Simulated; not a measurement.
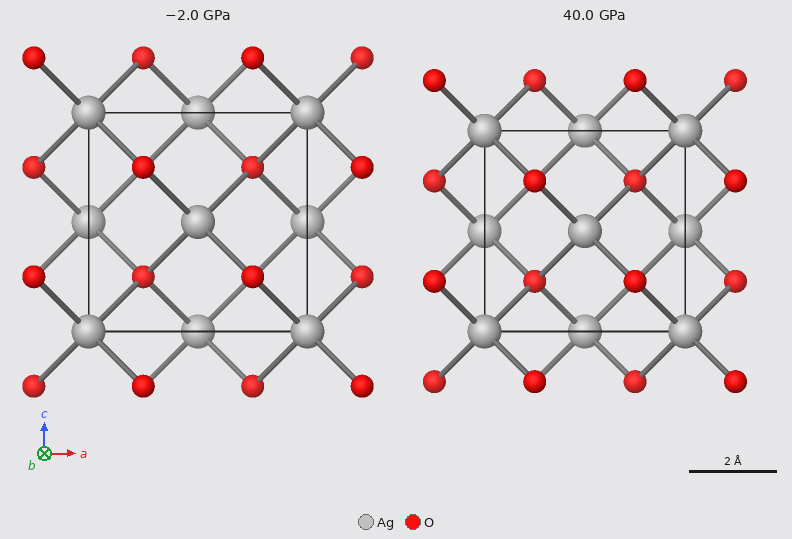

A crystal of AgO (set up in F-43m), relaxed (cell and atoms) at several target pressures. The picture shows the first and the last member. Style: ball-and-stick. Shown: the conventional cell (4 times the calculation's cell), along the b axis. Lengths and directions refer to the drawn axes.

Computed with an electronic-structure code: DFT r2SCAN, scalar-relativistic, plane waves, PAW. Set-up: plane-wave cutoff 500 eV; k-point mesh 14 × 14 × 14 at −2.0 to 10.0, 16 × 16 × 16 at 20.0 and 40.0 GPa; occupations gaussian; smearing width 0.1 eV; collinear spin; cell and atoms relaxed; force threshold 0.008 eV/Å.

```tsv
pressure (GPa)	volume (Å³/atom)	a (Å)
−2.0	16.110	5.051
0.0	15.735	5.012
2.0	15.400	4.976
5.0	14.944	4.926
10.0	14.354	4.861
20.0	?	?
40.0	12.427	4.633
```

Q: Estimate the missing row from the others, and compare with the calculation.

A: Murnaghan's form V = V₀(1 + B′P/B₀)^(−1/B′), with V₀ = 15.735 Å³ from the row at zero pressure, fits the other rows with B₀ = 85.7 GPa and B′ = 5.23 (largest miss 0.022 Å³). At 20.0 GPa it gives 15.735 × (1 + 5.23 × 20.0/85.7)^(−1/5.23) = 13.509 Å³ per atom. The calculation gives 13.522 Å³/atom (a = 4.765 Å). The estimate is 0.013 Å³/atom too low. From the first member to the last: Ag–O 2.187 → 2.006 Å.

The whole series:

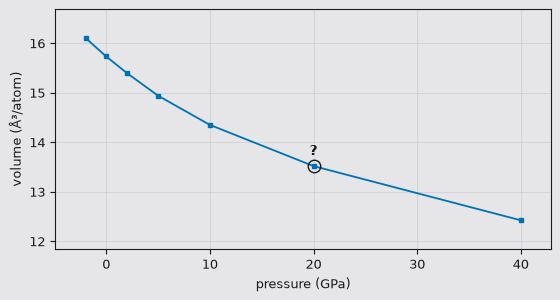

The cells carry a magnetic moment (0.9 to 0.0 μB per cell, summed over the sites, first to last member); only the order that this cell allows was tried.

Whether another phase lies lower wasn't checked.

Run times: 7 of the runs behind this (inputs of 2 atoms) needed 2.2 to 4.6 min of wall time each (median 2.7 min), on one thread of Arm Neoverse V1. Among them: r2SCAN cell relaxation, 2.5 min. Launch command: `dft run input.yaml --threads 1 --pin off --max-ram 2560MiB --backend cpu --events-out ev --progress --plain --runs-dir out`. The hosts were shared, and the program was a development build.
